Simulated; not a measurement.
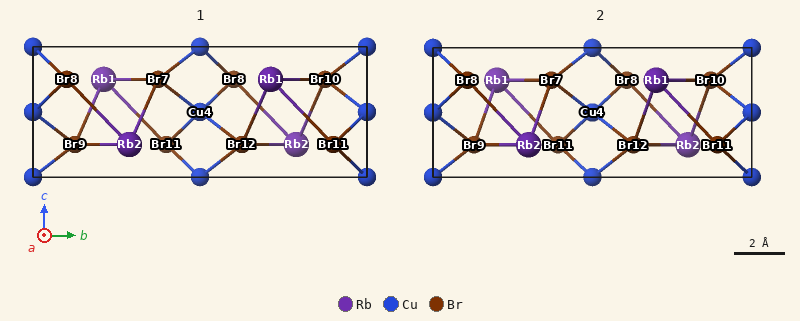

Two geometries of crystalline RbCu$_{2}$Br$_{3}$ (built on the database type), drawn at one scale. One is the start of a relaxation, the other its converged end. The picture is a ball-and-stick view of the conventional cell (2 times the calculation's cell), seen along the a axis. Lengths and directions refer to the drawn axes.

Computed with DFT PBE, scalar-relativistic, plane waves, PAW. Set-up: plane-wave cutoff 420 eV; k-point mesh 4 × 4 × 6; occupations gaussian; smearing width 0.02 eV; no spin polarisation; cell and atoms relaxed; force threshold 0.01 eV/Å; at most 80 steps.

Q: Which geometry has the lower energy?

A: Structure 1 is the relaxed one. Case: structure listed in a database for this formula (Cmcm, No. 63). After 6 accepted moves (7 points after the start) the energy has fallen by 6.7 meV per atom. The largest force component goes from 0.088 to 0.0027 eV/Å. Pressure: 1.29 GPa at the start and 0.00 GPa at the end. The SCF was repeated once at an unchanged geometry on a basis and grid sized afresh for the cell, which shifted the energy by 0.3 meV per atom at most. The largest moves relative to the cell, 0.15 Å, are those of Rb atoms. By element the largest moves are Rb 0.15 Å, Br 0.09 Å, Cu 0.05 Å. The volume changes by +7.5 %, with a 10.148 → 10.329 Å (+1.8 %), b 12.840 → 13.450 Å (+4.7 %), c 5.202 → 5.244 Å (+0.8 %). Near-neighbour distances that change, for instance: Br–Rb 3.490 → 3.601 Å, Br–Rb 3.583 → 3.639 Å, Br–Cu 2.579 → 2.624 Å, Br–Rb 3.667 → 3.702 Å. Among the angles between lasting bonds that change: Cu–Br–Cu 85.1° → 88.0°, Br–Cu–Br 94.9° → 92.0°, Rb–Br–Rb 96.3° → 93.5°. The space group stays Cmcm (No. 63). Cost: 8.9 min on 1 thread of Arm Neoverse V1, on a shared host, peak memory 0.93 GiB.
